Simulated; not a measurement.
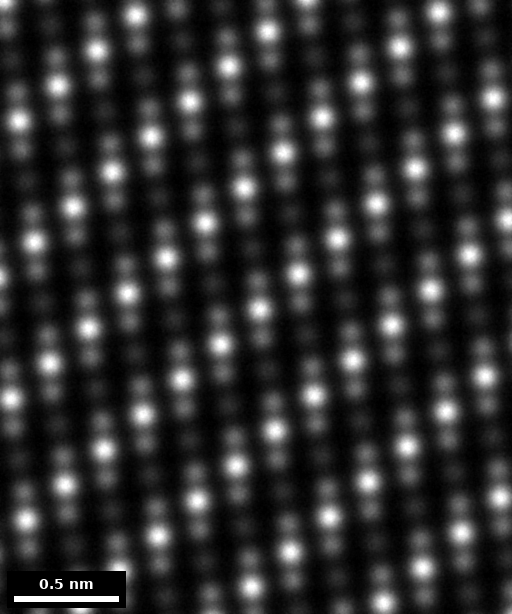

iDPC-like image of a crystal. Simulated as the projected potential of neutral atoms (B = 0.5 Å²) blurred by a 0.73 Å probe, the thin-sample limit of integrated differential phase contrast. Shot noise was added.

**Measure the repeat of the pattern.**

The pattern repeats on an oblique net of 2.5 × 4.9 Å with an angle of 100°.

**Which plane group does this projection have?**

p2: twofold rotation points, no mirror or glide lines.

**How many columns does the smallest repeating cell hold, and how many levels of brightness?**

4 columns in the primitive cell of 12.1 Å², with 3 levels of brightness (about 100, 40, 15 % of the brightest, counted from the darkest point).

The crystal is LiCrO2 (R-3m, No. 166) seen along [100]. Structure: the geometry given to an electronic-structure calculation, possibly off equilibrium.

Run time: the run behind this (8 atoms in its input) took 14 s of wall time on 2 threads (processor not recorded). The program was a development build.
